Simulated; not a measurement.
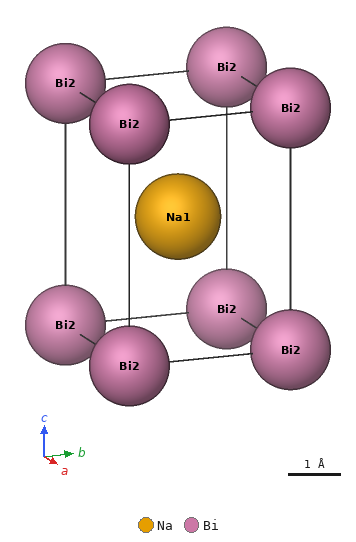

**Figure 1.** The structure as given in the input (spheres-only view of the cell of the calculation, seen slightly off an axis; atoms are numbered from 1 in the order of the input).

**Geometry relaxation of NaBi (part 1 of 2)**

System: NaBi (P4/mmm, 2 atoms in the cell).
Method: DFT, PBE, plane waves, PAW, no spin polarisation.

The structure derives from a Materials Project entry. Figures and captions count atoms from 1; the log counts them from 0 in places.

Input
```yaml
crystal:
  lattice:
    - [3.3927592515, 0.0, 0.0]
    - [0.0, 3.3927592515, 0.0]
    - [0.0, 0.0, 4.8917424574]
  atoms:
    - { symbol: Na, position: [0.5, 0.5, 0.5] }
    - { symbol: Bi, position: [0.0, 0.0, 0.0] }
basis:
  ecutwfc: 240.0
kpoints:
  mp_grid: { grid: [12, 12, 10] }
hamiltonian:
  xc: pbe
scf:
  occupations: { method: fermi_dirac, width: 0.15 }
output:
  forces: true
  stress: true
  eigenvalues: true
  write_density: true
  write_potential: true
  elf: true
  volumetric_format: npy
relax:
  adjacent_minimum: "off"
  f_tol: 0.01
  max_steps: 30
  cell: { stress_tol: 0.1, fix: [volume] }
```

Machine: 1 thread of Intel Xeon (Granite Rapids), 16 GiB of memory available, shared host.

Launch command:
```bash
dft run input.yaml --threads 1 --pin off --max-ram 2560MiB --backend cpu --events-out ev --progress --plain --runs-dir out
```

The program's output
```
Warning: basis.ecutwfc = 240 eV is below the records' recommended 420 eV, and the density's cutoff is lower with it unless basis.ecutrho_ratio is high enough to keep the records' density cutoff: compare with a run at a higher cutoff
Engine: dft, x86_64-unknown-linux-gnu
Pseudopotentials: kind: paw
Pseudopotential: Na, paw, valence charge 9, recommended cutoff 420 eV (normal), Na.paw
Pseudopotential: Bi, paw, valence charge 15, recommended cutoff 420 eV (normal), Bi.paw
Functional definition: PBE
  parameter kappa = 0.804
  parameter beta = 0.06672455060314922
  exchange = pbe_x(kappa = kappa, mu = beta*pi^2/3)
  correlation = pbe_c(beta = beta)
Crystal: 2 atoms, lattice volume = 56.308 Å³
Basis set: ecut = 240 eV, 489 PW (Γ), exchange–correlation on 36×36×50 points (8 copies of the dense FFT grid, shifted against one another)
Bands: 16, of which v1, the nominal top of the filled ones, is band 12 counted from 1 (11 counted from 0)
Symmetry: 16 space group operations
Space group: P4/mmm (ITA 123), of the structure as read, at distance tolerance 3.8e-5 Å
k-points: 168 of 1440
Non-local potential: Na, projectors of the file, l = 0: 3, l = 1: 2, l = 2: 1
Non-local potential: Bi, projectors of the file, l = 0: 2, l = 1: 2, l = 2: 2, l = 3: 2
PAW form: soft (Blöchl's): semilocal exchange-correlation on the pseudo side does not see the compensation charge
PAW one-centre angular grid: Na, 110 points (default); XC on 64 Gauss nodes
PAW one-centre angular grid: Bi, 590 points (default); XC on 64 Gauss nodes
Initial density: superposition of atomic densities (neutral atoms: chi_scale 0, normalization atom), corrected by the library's trained network
Initial wavefunctions: pseudopotential atomic-orbital guess
Functional: x = pbe(κ = 0.804, μ = 0.2195149727645171), c = pbe(β = 0.06672455060314922)
SCF iter   1: F=—  HF=-13881.358539 eV  |F-HF|=—  |Δ(HF+E_count)|=         —  Δρ=1.87e-2  dr2=7.61e-2  ethr=1.77e-3  ⟨swp⟩=4.3  Hψ=12078  notcnv=0
preconditioner: auto → Kerker (q_TF=auto, 2.367 Å⁻¹)  [metal: Δε(μ)=0.026 eV  Ē_g=9.313 eV  σ=0.150 eV  W_gap=0.04  n_scr=14 (ndim 8)  ℏωp=12.1 eV  f_vac=0.000  D(μ)=0.77/eV (n_scr^D=2)]
SCF iter   2: F=—  HF=-13881.324204 eV  |F-HF|=—  |Δ(HF+E_count)|=   3.43e-2  Δρ=8.12e-3  dr2=1.65e-2  ethr=3.17e-4  ⟨swp⟩=2.2  Hψ=5694  notcnv=0
SCF iter   3: F=—  HF=-13881.320396 eV  |F-HF|=—  |Δ(HF+E_count)|=   3.81e-3  Δρ=1.77e-3  dr2=1.94e-3  ethr=6.87e-5  ⟨swp⟩=2.4  Hψ=4484  notcnv=0
SCF iter   4: F=—  HF=-13881.320159 eV  |F-HF|=—  |Δ(HF+E_count)|=   2.37e-4  Δρ=4.42e-4  dr2=2.57e-4  ethr=8.10e-6  ⟨swp⟩=2.0  Hψ=2965  notcnv=0
SCF iter   5: F=—  HF=-13881.320105 eV  |F-HF|=—  |Δ(HF+E_count)|=   5.42e-5  Δρ=1.66e-4  dr2=2.61e-5  ethr=1.07e-6  ⟨swp⟩=2.5  Hψ=4149  notcnv=0
SCF iter   6: F=—  HF=-13881.320118 eV  |F-HF|=—  |Δ(HF+E_count)|=   1.28e-5  Δρ=4.80e-5  dr2=2.54e-6  ethr=1.09e-7  ⟨swp⟩=2.0  Hψ=3133  notcnv=0
SCF iter   7: F=—  HF=-13881.320118 eV  |F-HF|=—  |Δ(HF+E_count)|=   4.15e-7  Δρ=1.53e-5  dr2=3.69e-7  ethr=1.06e-8  ⟨swp⟩=2.2  Hψ=3338  notcnv=0
SCF iter   8: F=-13881.320118 eV  HF=-13881.320118 eV  |F-HF|=1.18e-8  |Δ(HF+E_count)|=   7.10e-8  Δρ=4.52e-6  dr2=2.26e-8  ethr=4.17e-10  ⟨swp⟩=8.9  Hψ=15856  notcnv=0
SCF 1 converged in 8 iterations: F = -13881.320118 eV  dr2 = 2.26e-8
  Residual-converged pass: ⟨swp⟩=1.0  Hψ=3364  notcnv=0  max |occ|·‖R‖ = 7.1e-9 eV (tolerance 1.0e-8 eV)  dr2=2.26e-8  dr2_onsite=2.59e-9  max |Δocc| = 7.2e-10
  greatest PAW one-centre occupation: 1.026 electrons in one spin orbital (limit 2), on the Na atom at site 0 (counted from 0), in its partial waves of l = 1
relax step   1: F+E_penalty+E_count = -13881.32011809 eV  Δ(F+E_penalty+E_count) = +0.000e0 eV  max|allowed force component| = 2.551e-29 eV/Å  Δτ_max = 0.0000 Å  P = +0.941 GPa  Ω = 56.308 Å³  fix = [volume]  reactions: volume +0.941 GPa  (8 SCF iters, dr2 threshold 1.00e-7 eV, accepted)
Basis set: ecut = 240 eV, 481 PW (Γ), exchange–correlation on 36×36×50 points (8 copies of the dense FFT grid, shifted against one another)
Initial density: handed on by an earlier stage of this run
Initial wavefunctions: those handed on with the density
iter 1 solved again at ethr=1.27e-7 eV; its pass at ethr=3.10e-3 eV (dr2=3.04e-5 eV) is discarded
SCF iter   1: F=—  HF=-13881.320638 eV  |F-HF|=—  |Δ(HF+E_count)|=         —  Δρ=1.34e-4  dr2=6.87e-6  ethr=1.27e-7  ⟨swp⟩=2.0  Hψ=15114  notcnv=0
preconditioner: auto → Kerker (q_TF=auto, 2.367 Å⁻¹)  [metal: Δε(μ)=0.020 eV  Ē_g=9.306 eV  σ=0.150 eV  W_gap=0.03  n_scr=14 (ndim 8)  ℏωp=12.1 eV  f_vac=0.000  D(μ)=0.75/eV (n_scr^D=2)]
SCF iter   2: F=—  HF=-13881.320642 eV  |F-HF|=—  |Δ(HF+E_count)|=   3.84e-6  Δρ=7.85e-5  dr2=2.73e-6  ethr=2.86e-8  ⟨swp⟩=2.1  Hψ=4158  notcnv=0
SCF iter   3: F=—  HF=-13881.320642 eV  |F-HF|=—  |Δ(HF+E_count)|=   4.37e-7  Δρ=9.71e-6  dr2=1.28e-7  ethr=1.14e-8  ⟨swp⟩=2.1  Hψ=3442  notcnv=0
SCF iter   4: F=-13881.320642 eV  HF=-13881.320642 eV  |F-HF|=1.19e-8  |Δ(HF+E_count)|=   3.61e-9  Δρ=4.53e-6  dr2=2.82e-8  ethr=3.27e-10  ⟨swp⟩=7.6  Hψ=14543  notcnv=0
SCF 2 converged in 4 iterations: F = -13881.320642 eV  dr2 = 2.82e-8
relax step   2: F+E_penalty+E_count = -13881.32064185 eV  Δ(F+E_penalty+E_count) = -5.238e-4 eV  max|allowed force component| = 3.925e-29 eV/Å  Δτ_max = 0.0000 Å  P = +0.919 GPa  Ω = 56.308 Å³  energy of the carried Pulay correction = +8.630e-4 eV  fix = [volume]  (4 SCF iters, dr2 threshold 7.84e-8 eV, rejected (line search))
iter 1 solved again at ethr=8.06e-8 eV; its pass at ethr=3.10e-3 eV (dr2=1.94e-5 eV) is discarded
SCF iter   1: F=—  HF=-13881.320313 eV  |F-HF|=—  |Δ(HF+E_count)|=         —  Δρ=1.07e-4  dr2=4.41e-6  ethr=8.06e-8  ⟨swp⟩=2.0  Hψ=15119  notcnv=0
preconditioner: auto → Kerker (q_TF=auto, 2.367 Å⁻¹)  [metal: Δε(μ)=0.022 eV  Ē_g=9.307 eV  σ=0.150 eV  W_gap=0.04  n_scr=14 (ndim 8)  ℏωp=12.1 eV  f_vac=0.000  D(μ)=0.75/eV (n_scr^D=2)]
SCF iter   2: F=—  HF=-13881.320322 eV  |F-HF|=—  |Δ(HF+E_count)|=   9.14e-6  Δρ=6.22e-5  dr2=1.61e-6  ethr=1.84e-8  ⟨swp⟩=2.0  Hψ=4327  notcnv=0
SCF iter   3: F=—  HF=-13881.320321 eV  |F-HF|=—  |Δ(HF+E_count)|=   1.58e-6  Δρ=7.37e-6  dr2=7.37e-8  ethr=6.71e-9  ⟨swp⟩=2.0  Hψ=3422  notcnv=0
SCF iter   4: F=—  HF=-13881.320321 eV  |F-HF|=—  |Δ(HF+E_count)|=   2.68e-9  Δρ=2.85e-6  dr2=1.34e-8  ethr=3.07e-10  ⟨swp⟩=2.1  Hψ=3070  notcnv=0
SCF iter   5: F=—  HF=-13881.320321 eV  |F-HF|=—  |Δ(HF+E_count)|=   1.79e-9  Δρ=8.84e-7  dr2=8.67e-10  ethr=5.59e-11  ⟨swp⟩=2.0  Hψ=3067  notcnv=0
SCF iter   6: F=—  HF=-13881.320321 eV  |F-HF|=—  |Δ(HF+E_count)|=  3.82e-11  Δρ=4.14e-7  dr2=1.59e-10  ethr=3.61e-12  ⟨swp⟩=2.8  Hψ=4555  notcnv=0
SCF iter   7: F=-13881.320321 eV  HF=-13881.320321 eV  |F-HF|=0.00e0  |Δ(HF+E_count)|=  3.27e-11  Δρ=1.49e-7  dr2=1.57e-11  ethr=1.00e-12  ⟨swp⟩=5.4  Hψ=11468  notcnv=0
SCF 3 converged in 7 iterations: F = -13881.320321 eV  dr2 = 1.57e-11
relax step   3: F+E_penalty+E_count = -13881.32032088 eV  Δ(F+E_penalty+E_count) = -2.028e-4 eV  max|allowed force component| = 2.184e-28 eV/Å  Δτ_max = 0.0000 Å  P = +0.938 GPa  Ω = 56.308 Å³  energy of the carried Pulay correction = +1.782e-4 eV  fix = [volume]  reactions: volume +0.938 GPa  (7 SCF iters, accepted)
Initial wavefunctions: pseudopotential atomic-orbital guess (no wavefunctions were taken with the density)
iter 1 solved again at ethr=3.28e-8 eV; its pass at ethr=3.10e-3 eV (dr2=7.87e-6 eV) is discarded
SCF iter   1: F=—  HF=-13881.317583 eV  |F-HF|=—  |Δ(HF+E_count)|=         —  Δρ=4.18e-4  dr2=3.70e-6  ethr=3.28e-8  ⟨swp⟩=3.0  Hψ=19463  notcnv=0
preconditioner: auto → Kerker (q_TF=auto, 2.367 Å⁻¹)  [metal: Δε(μ)=0.023 eV  Ē_g=9.306 eV  σ=0.150 eV  W_gap=0.04  n_scr=14 (ndim 8)  ℏωp=12.1 eV  f_vac=0.000  D(μ)=0.75/eV (n_scr^D=2)]
SCF iter   2: F=—  HF=-13881.318192 eV  |F-HF|=—  |Δ(HF+E_count)|=   6.09e-4  Δρ=2.14e-4  dr2=9.82e-7  ethr=1.54e-8  ⟨swp⟩=2.0  Hψ=4562  notcnv=0
SCF iter   3: F=—  HF=-13881.318385 eV  |F-HF|=—  |Δ(HF+E_count)|=   1.93e-4  Δρ=3.43e-6  dr2=4.69e-9  ethr=4.09e-9  ⟨swp⟩=2.0  Hψ=2982  notcnv=0
SCF iter   4: F=—  HF=-13881.318385 eV  |F-HF|=—  |Δ(HF+E_count)|=   2.12e-8  Δρ=1.22e-6  dr2=1.98e-9  ethr=1.96e-11  ⟨swp⟩=2.3  Hψ=4116  notcnv=0
SCF iter   5: F=—  HF=-13881.318385 eV  |F-HF|=—  |Δ(HF+E_count)|=  7.28e-11  Δρ=5.00e-7  dr2=3.77e-10  ethr=8.24e-12  ⟨swp⟩=2.1  Hψ=3409  notcnv=0
SCF iter   6: F=-13881.318385 eV  HF=-13881.318385 eV  |F-HF|=1.82e-12  |Δ(HF+E_count)|=  1.00e-10  Δρ=2.05e-7  dr2=3.50e-11  ethr=1.00e-12  ⟨swp⟩=5.9  Hψ=11741  notcnv=0
SCF 4 converged in 6 iterations: F = -13881.318385 eV  dr2 = 3.50e-11
relax step   4: F+E_penalty+E_count = -13881.31838490 eV  Δ(F+E_penalty+E_count) = +1.936e-3 eV  max|allowed force component| = 2.320e-28 eV/Å  Δτ_max = 0.0000 Å  P = +0.939 GPa  Ω = 56.308 Å³  fix = [volume]  reactions: volume +0.939 GPa  stress off target by 1.51e-1 GPa on what of the cell is left free  SCF on the basis re-selected at this cell (its energy is not comparable with the rows above)  (6 SCF iters)
basis re-selected at this cell: Δ(F+E_penalty+E_count) = +1.936e-3 eV, ΔP = +0.002 GPa vs the last step (what re-selecting the basis moved, of the pressure what is left beyond the Pulay correction that the steps carried, after the strain that the cell walked since its last selection, with what the two solves' SCF thresholds leave and, on support functions, any second-order correction that the steps lacked; it is no measure of the basis error at this ecutwfc). This SCF's stress stands 1.51e-1 GPa from its target on what of the cell is left free (relax.cell.stress_tol is 1.00e-1 GPa) and its largest allowed force component is 2.32e-28 eV/Å (relax.f_tol is 1.00e-2 eV/Å): not within both, so this SCF does not close the relaxation
iter 1 solved again at ethr=3.74e-9 eV; its pass at ethr=3.10e-3 eV (dr2=8.97e-7 eV) is discarded
SCF iter   1: F=—  HF=-13881.318553 eV  |F-HF|=—  |Δ(HF+E_count)|=         —  Δρ=2.39e-5  dr2=1.96e-7  ethr=3.74e-9  ⟨swp⟩=2.0  Hψ=15119  notcnv=0
SCF iter   2: F=—  HF=-13881.318560 eV  |F-HF|=—  |Δ(HF+E_count)|=   7.34e-6  Δρ=1.39e-5  dr2=8.94e-8  ethr=8.15e-10  ⟨swp⟩=2.0  Hψ=4771  notcnv=0
SCF iter   3: F=-13881.318560 eV  HF=-13881.318560 eV  |F-HF|=1.75e-10  |Δ(HF+E_count)|=   1.60e-8  Δρ=2.55e-6  dr2=5.58e-9  ethr=2.39e-10  ⟨swp⟩=7.6  Hψ=13867  notcnv=0
SCF 5 converged in 3 iterations: F = -13881.318560 eV  dr2 = 5.58e-9
relax step   5: F+E_penalty+E_count = -13881.31856046 eV  Δ(F+E_penalty+E_count) = -1.756e-4 eV  max|allowed force component| = 9.466e-30 eV/Å  Δτ_max = 0.0000 Å  P = +0.936 GPa  Ω = 56.308 Å³  energy of the carried Pulay correction = +1.576e-4 eV  fix = [volume]  reactions: volume +0.936 GPa  (3 SCF iters, dr2 threshold 5.73e-8 eV, accepted)
iter 1 solved again at ethr=1.60e-8 eV; its pass at ethr=3.10e-3 eV (dr2=3.84e-6 eV) is discarded
SCF iter   1: F=—  HF=-13881.316944 eV  |F-HF|=—  |Δ(HF+E_count)|=         —  Δρ=1.73e-5  dr2=6.84e-8  ethr=1.60e-8  ⟨swp⟩=3.4  Hψ=19775  notcnv=0
SCF iter   2: F=—  HF=-13881.316948 eV  |F-HF|=—  |Δ(HF+E_count)|=   4.83e-6  Δρ=9.52e-6  dr2=2.29e-8  ethr=2.85e-10  ⟨swp⟩=2.1  Hψ=4792  notcnv=0
SCF iter   3: F=—  HF=-13881.316948 eV  |F-HF|=—  |Δ(HF+E_count)|=   6.64e-9  Δρ=2.01e-6  dr2=2.70e-9  ethr=9.52e-11  ⟨swp⟩=2.5  Hψ=3827  notcnv=0
SCF iter   4: F=—  HF=-13881.316948 eV  |F-HF|=—  |Δ(HF+E_count)|=  4.89e-10  Δρ=6.29e-7  dr2=5.73e-10  ethr=1.13e-11  ⟨swp⟩=2.4  Hψ=3789  notcnv=0
SCF iter   5: F=—  HF=-13881.316948 eV  |F-HF|=—  |Δ(HF+E_count)|=  6.18e-11  Δρ=2.75e-7  dr2=1.20e-10  ethr=2.39e-12  ⟨swp⟩=2.3  Hψ=3556  notcnv=0
SCF iter   6: F=-13881.316948 eV  HF=-13881.316948 eV  |F-HF|=0.00e0  |Δ(HF+E_count)|=  3.64e-11  Δρ=9.79e-8  dr2=7.67e-12  ethr=1.00e-12  ⟨swp⟩=5.7  Hψ=11206  notcnv=0
SCF 6 converged in 6 iterations: F = -13881.316948 eV  dr2 = 7.67e-12
relax step   6: F+E_penalty+E_count = -13881.31694850 eV  Δ(F+E_penalty+E_count) = +1.612e-3 eV  max|allowed force component| = 1.270e-29 eV/Å  Δτ_max = 0.0000 Å  P = +0.940 GPa  Ω = 56.308 Å³  fix = [volume]  reactions: volume +0.940 GPa  stress off target by 1.39e-1 GPa on what of the cell is left free  SCF on the basis re-selected at this cell (its energy is not comparable with the rows above)  (6 SCF iters)
basis re-selected at this cell: Δ(F+E_penalty+E_count) = +1.612e-3 eV, ΔP = +0.003 GPa vs the last step (what re-selecting the basis moved, of the pressure what is left beyond the Pulay correction that the steps carried, after the strain that the cell walked since its last selection, with what the two solves' SCF thresholds leave and, on support functions, any second-order correction that the steps lacked; it is no measure of the basis error at this ecutwfc). This SCF's stress stands 1.39e-1 GPa from its target on what of the cell is left free (relax.cell.stress_tol is 1.00e-1 GPa) and its largest allowed force component is 1.27e-29 eV/Å (relax.f_tol is 1.00e-2 eV/Å): not within both, so this SCF does not close the relaxation
iter 1 solved again at ethr=3.16e-9 eV; its pass at ethr=3.10e-3 eV (dr2=7.59e-7 eV) is discarded
SCF iter   1: F=—  HF=-13881.317090 eV  |F-HF|=—  |Δ(HF+E_count)|=         —  Δρ=2.20e-5  dr2=1.67e-7  ethr=3.16e-9  ⟨swp⟩=2.0  Hψ=15110  notcnv=0
preconditioner: auto → Kerker (q_TF=auto, 2.367 Å⁻¹)  [metal: Δε(μ)=0.022 eV  Ē_g=9.306 eV  σ=0.150 eV  W_gap=0.04  n_scr=14 (ndim 8)  ℏωp=12.1 eV  f_vac=0.000  D(μ)=0.75/eV (n_scr^D=2)]
SCF iter   2: F=—  HF=-13881.317097 eV  |F-HF|=—  |Δ(HF+E_count)|=   6.82e-6  Δρ=1.29e-5  dr2=7.76e-8  ethr=6.95e-10  ⟨swp⟩=2.0  Hψ=4772  notcnv=0
SCF iter   3: F=-13881.317097 eV  HF=-13881.317097 eV  |F-HF|=9.09e-11  |Δ(HF+E_count)|=   1.39e-8  Δρ=2.45e-6  dr2=5.18e-9  ethr=2.03e-10  ⟨swp⟩=7.5  Hψ=13806  notcnv=0
SCF 7 converged in 3 iterations: F = -13881.317097 eV  dr2 = 5.18e-9
relax step   7: F+E_penalty+E_count = -13881.31709725 eV  Δ(F+E_penalty+E_count) = -1.488e-4 eV  max|allowed force component| = 3.826e-29 eV/Å  Δτ_max = 0.0000 Å  P = +0.937 GPa  Ω = 56.308 Å³  energy of the carried Pulay correction = +1.336e-4 eV  fix = [volume]  reactions: volume +0.937 GPa  (3 SCF iters, dr2 threshold 4.86e-8 eV, accepted)
iter 1 solved again at ethr=1.66e-8 eV; its pass at ethr=3.10e-3 eV (dr2=3.98e-6 eV) is discarded
SCF iter   1: F=—  HF=-13881.316956 eV  |F-HF|=—  |Δ(HF+E_count)|=         —  Δρ=2.26e-5  dr2=9.25e-8  ethr=1.66e-8  ⟨swp⟩=3.4  Hψ=19753  notcnv=0
SCF iter   2: F=—  HF=-13881.316968 eV  |F-HF|=—  |Δ(HF+E_count)|=   1.18e-5  Δρ=1.30e-5  dr2=3.20e-8  ethr=3.85e-10  ⟨swp⟩=2.0  Hψ=4777  notcnv=0
SCF iter   3: F=—  HF=-13881.316968 eV  |F-HF|=—  |Δ(HF+E_count)|=   1.83e-8  Δρ=2.16e-6  dr2=1.87e-9  ethr=1.33e-10  ⟨swp⟩=2.0  Hψ=3191  notcnv=0
SCF iter   4: F=—  HF=-13881.316968 eV  |F-HF|=—  |Δ(HF+E_count)|=  7.82e-10  Δρ=6.83e-7  dr2=3.41e-10  ethr=7.80e-12  ⟨swp⟩=2.1  Hψ=4460  notcnv=0
SCF iter   5: F=—  HF=-13881.316968 eV  |F-HF|=—  |Δ(HF+E_count)|=  2.27e-10  Δρ=2.14e-7  dr2=8.34e-11  ethr=1.00e-12  ⟨swp⟩=6.0  Hψ=10654  notcnv=0
SCF iter   6: F=-13881.316968 eV  HF=-13881.316968 eV  |F-HF|=1.46e-11  |Δ(HF+E_count)|=  1.64e-11  Δρ=1.05e-7  dr2=1.05e-11  ethr=1.00e-12  ⟨swp⟩=5.4  Hψ=10615  notcnv=0
SCF 8 converged in 6 iterations: F = -13881.316968 eV  dr2 = 1.05e-11
relax step   8: F+E_penalty+E_count = -13881.31696796 eV  Δ(F+E_penalty+E_count) = +1.293e-4 eV  max|allowed force component| = 5.916e-31 eV/Å  Δτ_max = 0.0000 Å  P = +0.936 GPa  Ω = 56.308 Å³  fix = [volume]  reactions: volume +0.936 GPa  stress off target by 1.26e-1 GPa on what of the cell is left free  SCF on the basis re-selected at this cell (its energy is not comparable with the rows above)  (6 SCF iters)
basis re-selected at this cell: Δ(F+E_penalty+E_count) = +1.293e-4 eV, ΔP = -0.001 GPa vs the last step (what re-selecting the basis moved, of the pressure what is left beyond the Pulay correction that the steps carried, after the strain that the cell walked since its last selection, with what the two solves' SCF thresholds leave and, on support functions, any second-order correction that the steps lacked; it is no measure of the basis error at this ecutwfc). This SCF's stress stands 1.26e-1 GPa from its target on what of the cell is left free (relax.cell.stress_tol is 1.00e-1 GPa) and its largest allowed force component is 5.92e-31 eV/Å (relax.f_tol is 1.00e-2 eV/Å): not within both, so this SCF does not close the relaxation
iter 1 solved again at ethr=2.60e-9 eV; its pass at ethr=3.10e-3 eV (dr2=6.25e-7 eV) is discarded
SCF iter   1: F=—  HF=-13881.317096 eV  |F-HF|=—  |Δ(HF+E_count)|=         —  Δρ=2.01e-5  dr2=1.38e-7  ethr=2.60e-9  ⟨swp⟩=2.0  Hψ=15110  notcnv=0
SCF iter   2: F=—  HF=-13881.317103 eV  |F-HF|=—  |Δ(HF+E_count)|=   6.81e-6  Δρ=1.17e-5  dr2=6.51e-8  ethr=5.74e-10  ⟨swp⟩=2.0  Hψ=4773  notcnv=0
SCF iter   3: F=-13881.317103 eV  HF=-13881.317103 eV  |F-HF|=3.64e-12  |Δ(HF+E_count)|=   1.17e-8  Δρ=2.33e-6  dr2=4.56e-9  ethr=1.67e-10  ⟨swp⟩=7.4  Hψ=13733  notcnv=0
SCF 9 converged in 3 iterations: F = -13881.317103 eV  dr2 = 4.56e-9
relax step   9: F+E_penalty+E_count = -13881.31710279 eV  Δ(F+E_penalty+E_count) = -1.348e-4 eV  max|allowed force component| = 1.964e-28 eV/Å  Δτ_max = 0.0000 Å  P = +0.934 GPa  Ω = 56.308 Å³  energy of the carried Pulay correction = +1.223e-4 eV  fix = [volume]  reactions: volume +0.934 GPa  (3 SCF iters, dr2 threshold 4.00e-8 eV, accepted)
iter 1 solved again at ethr=1.64e-8 eV; its pass at ethr=3.10e-3 eV (dr2=3.93e-6 eV) is discarded
```

Run time: the PBE fixed-volume relaxation behind this (2 atoms in its input) took 28 s on one thread of Intel Xeon 6975P-C (Granite Rapids). The machine was shared, and the program was a development build.
